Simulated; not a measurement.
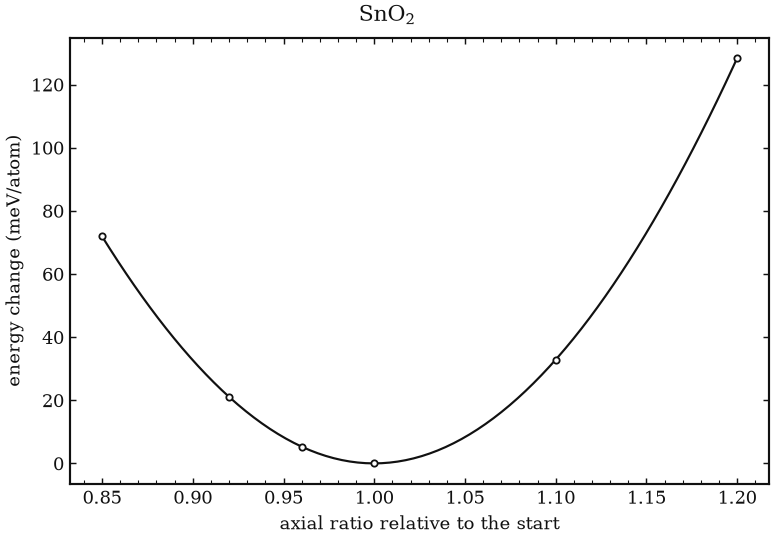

The picture above shows the energy change against relative axial ratio for SnO₂, space group R-3m (No. 166).

Structure:
```yaml
crystal:
  lattice:
    - [1.60482, 0.92654, 4.35495]
    - [-1.60482, 0.92654, 4.35495]
    - [0.00000, -1.85309, 4.35495]
  atoms:
    - { symbol: Sn, position: [0.50000, 0.50000, 0.50000] }
    - { symbol: O, position: [0.24125, 0.24125, 0.24125] }
    - { symbol: O, position: [0.75875, 0.75875, 0.75875] }
```

Method: deformation of a crystal at fixed volume, lengths along the axis scaled against those across it, fractional coordinates fixed, by plane-wave density functional theory with PAW datasets, free energies less that of the undisturbed cell, pressure positive in compression; scalar-relativistic. Level: r2SCAN, no spin polarisation.

```
       setting                              value
   wave cutoff                             500 eV
        k mesh                           12×12×12
   occupations                           Gaussian
smearing width                            0.05 eV
       k shift             (0, 0, 0) (mesh steps)
         start                            relaxed
          path                              axial
axis direction  (0, 0, 1) (Cartesian unit vector)
```

From this curve and the settings, what does the calculation give for the pressure and gap on the k mesh at the same points?

The pressure rises from −10.7 GPa at relative axial ratio 0.85 to 13.3 GPa at 1.20, and changes sign near 1.00. The gap on the k mesh stays open and runs from 1.172 eV at relative axial ratio 0.85 to 3.589 eV at 1.20.

```tsv
axial ratio relative to the start	pressure (GPa)	gap on the k mesh (eV)
0.85	-10.7	1.172
0.92	-5.7	1.788
0.96	-2.8	2.130
1.00	0.0	2.443
1.10	6.9	3.096
1.20	13.3	3.589
```

Keep in mind: the atomic fractions, and in a volume scan the shape, are frozen while scaling, which makes layered, chain and framework solids too stiff.

Run times: 6 of the runs behind this (r2SCAN single point; inputs of 3 atoms) took 14 to 19 s of wall time each (median 16 s), on one thread of Arm Neoverse V1. Launch command: `dft run input.yaml --threads 1 --pin off --max-ram 2560MiB --backend cpu --events-out ev --progress --plain --runs-dir out`. The hosts were shared, so the times are rough. The program was a development build.
